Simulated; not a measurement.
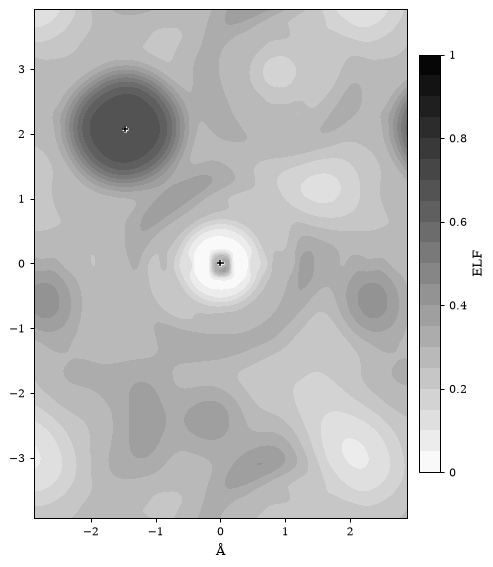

The electron localisation function on a plane through atoms (crosses mark nuclei in the plane).

Computed with an electronic-structure code, DFT PBEsol, scalar-relativistic, plane waves, PAW.

Candidates:
A. Cu3Sn, a = 4.24 Å, b = 5.44 Å, c = 4.80 Å, α = 90.00°, β = 90.00°, γ = 90.00°. Space group Pmmn; computed without spin polarisation.
B. GaPt, a = 5.06 Å, b = 5.06 Å, c = 5.06 Å, α = 90.00°, β = 90.00°, γ = 90.00°. Space group P2₁3; a structure from a database of computed crystals, not necessarily the ambient phase; changed on purpose from its base cell (volume × 1.10, shape and atoms relaxed); computed pressure about −12 GPa in this cell.

**Which system is this?**

Candidate B: GaPt on the (110) plane of the conventional cell, which holds Ga and Pt. Ga–Pt (2.54 Å): the ELF is about 0.40 at the midpoint.

Time and hardware: of two timed runs behind this (inputs of 8 atoms), the shorter needed 39 s of wall time and the longer 49 s, on 2 to 4 threads of AMD EPYC 9B45 (Zen 5) or AMD EPYC 9R45 (Zen 5). The hosts were shared, and the program was a development build.
